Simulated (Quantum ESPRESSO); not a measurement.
**Energy of ScTe along an even scaling of the cell**

System: ScTe (P6₃/mmc, 4 atoms in the cell).
Method: Kohn-Sham DFT of a periodic cell, PBE, SSSP 1.3 efficiency PBE, no spin polarisation (Quantum ESPRESSO 7.5).

The 7 runs differ only in the geometry, by an even scaling of the cell at fixed fractional positions. The structure derives from an entry of the Crystallography Open Database.

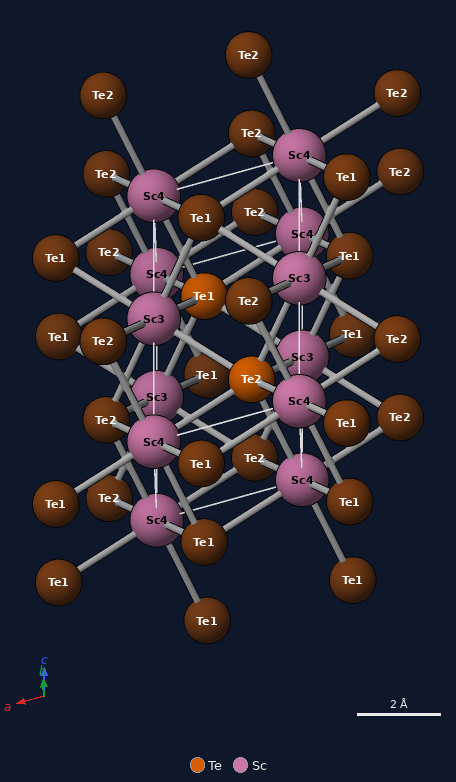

Figure 1. The structure of run 4 (ball-and-stick view of the cell of the calculation, seen at an oblique angle; neighbours outside the cell are drawn fainter; atoms are numbered from 1 in the order of the input).

**The input of run 4**
```
&CONTROL
  calculation = 'scf'
  prefix = 'pwscf'
  outdir = './tmp'
  pseudo_dir = './pseudo'
  tprnfor = .true.
  tstress = .true.
  disk_io = 'low'
/
&SYSTEM
  ibrav = 0
  nat = 4
  ntyp = 2
  ecutwfc = 60
  ecutrho = 440
  nbnd = 25
  occupations = 'smearing'
  smearing = 'fd'
  degauss = 0.00367493
/
&ELECTRONS
  conv_thr = 8d-10
  electron_maxstep = 120
  mixing_beta = 0.5
/
ATOMIC_SPECIES
Te   127.6000 Te_pbe_v1.uspp.F.UPF
Sc    44.9559 Sc_ONCV_PBE-1.0.oncvpsp.upf
CELL_PARAMETERS angstrom
   4.1220000000    0.0000000000    0.0000000000
  -2.0610000000    3.5697567144    0.0000000000
   0.0000000000    0.0000000000    6.7350000000
ATOMIC_POSITIONS crystal
Te     0.6666666667    0.3333333333    0.7500000000
Te     0.3333333333    0.6666666667    0.2500000000
Sc     0.0000000000    0.0000000000    0.5000000000
Sc     0.0000000000    0.0000000000    0.0000000000
K_POINTS automatic
8 8 4 0 0 0
```

**File pp_density.in of run 4**
```
&INPUTPP
  prefix = 'pwscf'
  outdir = './tmp'
  filplot = 'density.dat'
  plot_num = 0
/
&PLOT
  nfile = 1
  filepp(1) = 'density.dat'
  iflag = 3
  output_format = 6
  fileout = 'density.cube'
/
```

**File pp_potential.in of run 4**
```
&INPUTPP
  prefix = 'pwscf'
  outdir = './tmp'
  filplot = 'potential.dat'
  plot_num = 11
/
&PLOT
  nfile = 1
  filepp(1) = 'potential.dat'
  iflag = 3
  output_format = 6
  fileout = 'potential.cube'
/
```

Command:
```bash
OMP_NUM_THREADS=1 pw.x -in pw.in > pw.out
OMP_NUM_THREADS=1 pp.x -in pp_density.in > pp_density.out
OMP_NUM_THREADS=1 pp.x -in pp_potential.in > pp_potential.out
```

Run 2 has the same physical settings and fractional positions; its lattice vectors (Å) are:
```
   4.066290    0.000000    0.000000
  -2.033145    3.521511    0.000000
   0.000000    0.000000    6.643975
```

**Results, with one run withheld**

```tsv
run	volume per atom (Å³)	free energy per atom, from the lowest run given (meV)	pressure (GPa)
1	23.289	60.52	8.37
2	23.785	?	?
3	24.280	20.90	4.57
4	24.776	9.32	2.94
5	25.271	2.51	1.48
6	25.767	0.00	0.16
7	26.262	1.37	−1.03
```

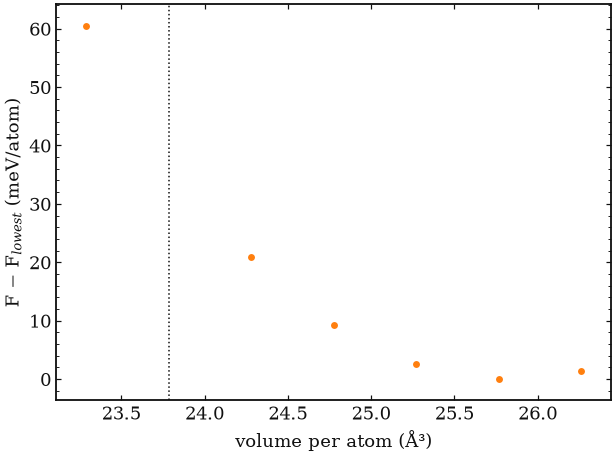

Figure 2. Free energy per atom of the runs given; the dotted line marks run 2.

Fit the runs given and predict run 2.

A cubic polynomial in V^(−2/3) (the Birch–Murnaghan form), fitted to the 6 runs given, misses them by at most 0.01 meV per atom. With x = V^(−2/3) − 0.11725 Å⁻², it reads F = 7.063 + 5055.2 x + 9.0433e+05 x² + 1.3694e+06 x³ (meV per atom). At run 2 it gives 37.75 meV per atom, and the run itself gives 37.78. The slope of the fit gives a pressure −dF/dV of 6.37 GPa there, and the run prints 6.37 GPa. The fit has its minimum at 25.832 Å³ per atom, where V d²F/dV² gives 64.5 GPa. Cell shape and fractional positions are held, so this is the stiffness under even scaling; the relaxed bulk modulus wasn't computed.

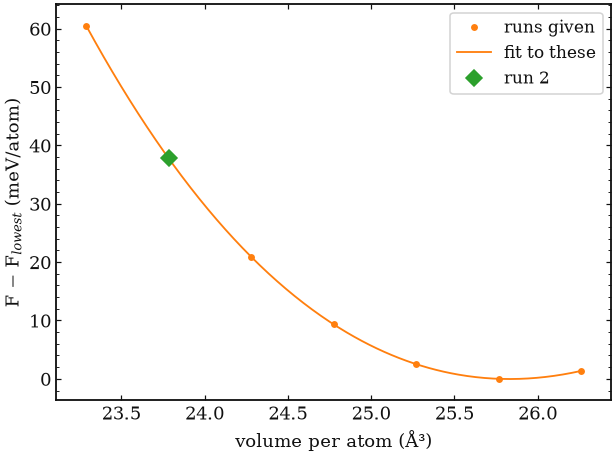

Figure 3. The fit and the withheld run.

**Some lines of the output (run 2)**
```
[...]
     number of k points=    30  Fermi-Dirac smearing, width (Ry)=  0.0037
     total energy              =    -237.06150682 Ry
     total energy              =    -237.06371635 Ry
     total energy              =    -237.06443289 Ry
     total energy              =    -237.06449741 Ry
     total energy              =    -237.06450349 Ry
     total energy              =    -237.06450531 Ry
     total energy              =    -237.06450538 Ry
     total energy              =    -237.06450542 Ry
     the Fermi energy is    10.8901 ev
!    total energy              =    -237.06450542 Ry
     The total energy is F=E-TS. E is the sum of the following terms:
     Computing stress (Cartesian axis) and pressure
          total   stress  (Ry/bohr**3)                   (kbar)     P=       63.73
```

Cost: 7 timed runs behind this (PBE single point; inputs of 4 atoms) took 77 to 90 s of wall time each (median 85 s), on one thread of Arm Neoverse V1. The hosts were shared with other jobs.
